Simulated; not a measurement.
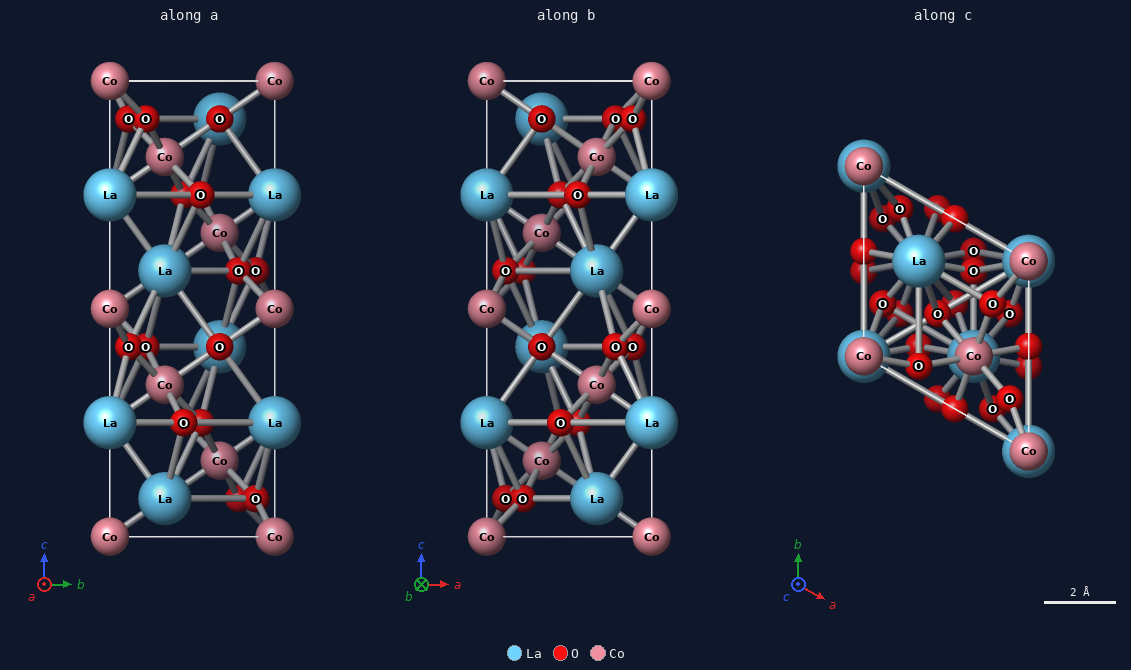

The crystal in a ball-and-stick representation, seen along the a axis, along the b axis and along the c axis. The conventional unit cell is outlined; an atom on or near a face, edge or corner is repeated at each equivalent position.

Connected in the drawing: Co–O up to 2.42 Å, La–O up to 3.06 Å (cut-off distances).

The composition is LaCoO₃.

**What is the coordination of Co?**

Each Co has six O in an octahedral arrangement at about 1.9 Å.

**Does the bonding give isolated units, chains, sheets or a framework?**

The bonds build a three-dimensional framework.

Provenance: a structure as deposited in the Crystallography Open Database. Earlier steps of the study may have refined or changed the cell and positions. It was the input of a calculation with the program.

Cost: the run behind this (10 atoms in its input) took 6.5 s on 4 threads of Intel Xeon 6975P-C (Granite Rapids). The host was shared with other jobs. The program was a development build.
